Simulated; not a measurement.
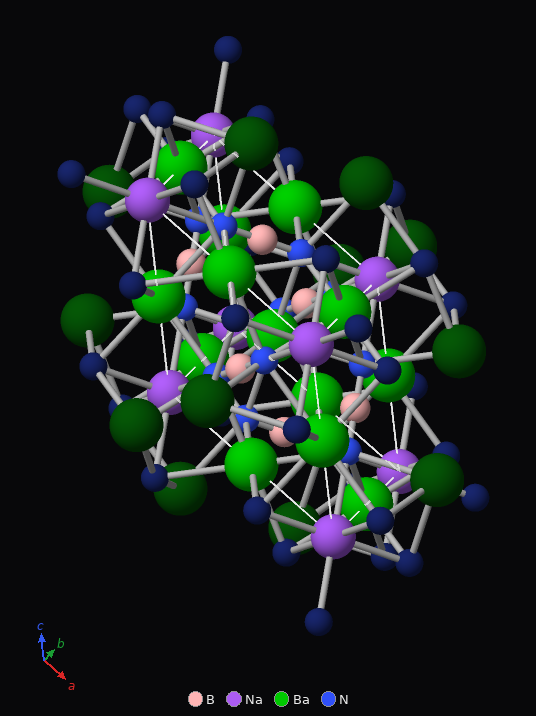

Drawn in the ball-and-stick manner and seen slightly off an axis. The frame is the simulation cell; atoms at its boundary are shown with their periodic copies. Periodic images bonded to atoms of the box are shown as well, in fainter colours.

```
CELL_PARAMETERS angstrom
-3.94685 3.94685 3.94685
3.94685 -3.94685 3.94685
3.94685 3.94685 -3.94685
ATOMIC_POSITIONS crystal
B 0.00000 0.50000 0.50000
B 0.50000 0.00000 0.50000
B 0.50000 0.50000 0.00000
Na 0.00000 0.00000 0.00000
Ba 0.50000 0.50000 0.50000
Ba 0.50000 0.00000 0.00000
Ba 0.00000 0.00000 0.50000
Ba 0.00000 0.50000 0.00000
N 0.00000 0.33110 0.33110
N 0.33110 0.00000 0.33110
N 0.00000 0.66890 0.66890
N 0.66890 0.00000 0.66890
N 0.33110 0.33110 0.00000
N 0.66890 0.66890 0.00000
```

The calculation used an electronic-structure code, DFT, PAW plane waves, r2SCAN, with an energy cutoff of 500 eV, k-point mesh 5×5×5, Fermi-Dirac smearing of 0.1 eV, no spin polarisation.

Question: Predict the Bader charges.

Answer: Ba +1.50 e; Na +0.87 e; B +2.09 e; N -2.19 e.

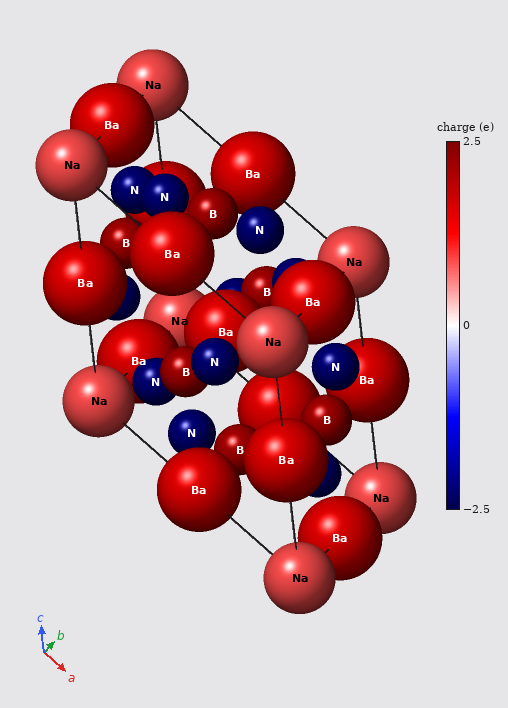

The atoms coloured by those charges.

Shown is a structure as deposited in the Crystallography Open Database, scaled to 99.1 % of the listed volume, as it stood before any relaxation. A calculation with the program used it as input.

At this level of theory the cell isn't at rest (force components up to 0.8 eV/Å), so its distances can differ from those at equilibrium, the more so the softer the solid.

Cost: the run behind this (14 atoms in its input) took 2.8 min on one thread (processor not recorded). The program was a development build.
